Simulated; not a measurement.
System: Ti₃Al, space group P6_3/mmc (No. 194).

Starting cell:
```xyz
16
Lattice="2.8777 -4.9843 0.0000 0.0000 0.0000 -4.6541 8.6330 4.9843 0.0000" Properties=species:S:1:pos:R:3 pbc="T T T"
Ti    8.6061    3.3384   -3.4906
Ti    5.7284   -1.6459   -3.4906
Ti    8.6061    1.6459   -1.1635
Ti    5.7284   -3.3384   -1.1635
Ti   10.0718    0.7996   -3.4906
Ti    4.3165    0.7996   -3.4906
Ti    5.7823    1.6459   -1.1635
Ti    2.9046   -3.3384   -1.1635
Ti    5.7823    3.3384   -3.4906
Ti    2.9046   -1.6459   -3.4906
Ti    7.1942   -0.7996   -1.1635
Ti    1.4388   -0.7996   -1.1635
Al    7.1942    0.8307   -3.4906
Al    4.3165   -4.1536   -3.4906
Al    7.1942    4.1536   -1.1635
Al    4.3165   -0.8307   -1.1635
```

Calculation: rigid opening of a crystal across a plane by lengthening cell vector c along the normal, one cut a cell, unrelaxed, by plane-wave density functional theory with PAW datasets, free energies less that of the undisturbed cell; scalar-relativistic. Level: PBE, no spin polarisation.

- wave cutoff: 420 eV
- k mesh: 7×8×4
- occupations: Gaussian
- smearing width: 0.15 eV
- k shift: (0, 0, 0) (mesh steps)
- start: relaxed
- height of the cut: 0 (fraction of cell vector c)

Predict the separation energy and traction against opening. The opening takes the values −0.30, 0.00, 0.25, 0.50, 0.75, 1.00, 1.50, 2.00, 3.00, 4.50, 6.00 Å.

The energy levels off at about 4180 mJ/m², the work of separating the two rigid halves, or 2090 mJ/m² for each new face on average. The energy rises on both sides of the starting structure, which is therefore the lowest of these points. The separation energy is 455.3 mJ/m² at opening −0.30 Å and 4177.6 mJ/m² at 6.00 Å; the lowest computed point is at opening 0.00 Å (0.0 mJ/m²), in a single well. The traction goes from −33.32 GPa at opening −0.30 Å to 0.06 GPa at 6.00 Å, not monotonically, with a high of 22.23 GPa at 0.75 Å.

```tsv
opening (Å)	separation energy (mJ/m²)	traction (GPa)
-0.30	455.3	-33.32
0.00	0.0	0.01
0.25	211.8	15.20
0.50	685.7	21.50
0.75	1240.7	22.23
1.00	1776.7	20.40
1.50	2658.5	14.72
2.00	3259.8	9.58
3.00	3881.0	3.65
4.50	4143.1	0.57
6.00	4177.6	0.06
```

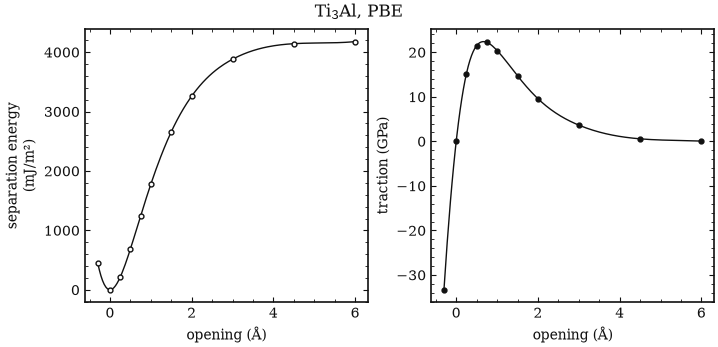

Cost: 11 of the runs behind this (PBE single point; inputs of 16 atoms) needed 42 to 90 s of wall time each (median 55 s), on 2 threads of Arm Neoverse V2. Launch command: `dft run input.yaml --threads 2 --pin off --max-ram 5120MiB --backend cpu --events-out ev --progress --plain --runs-dir out`. The hosts were shared, and the program was a development build.
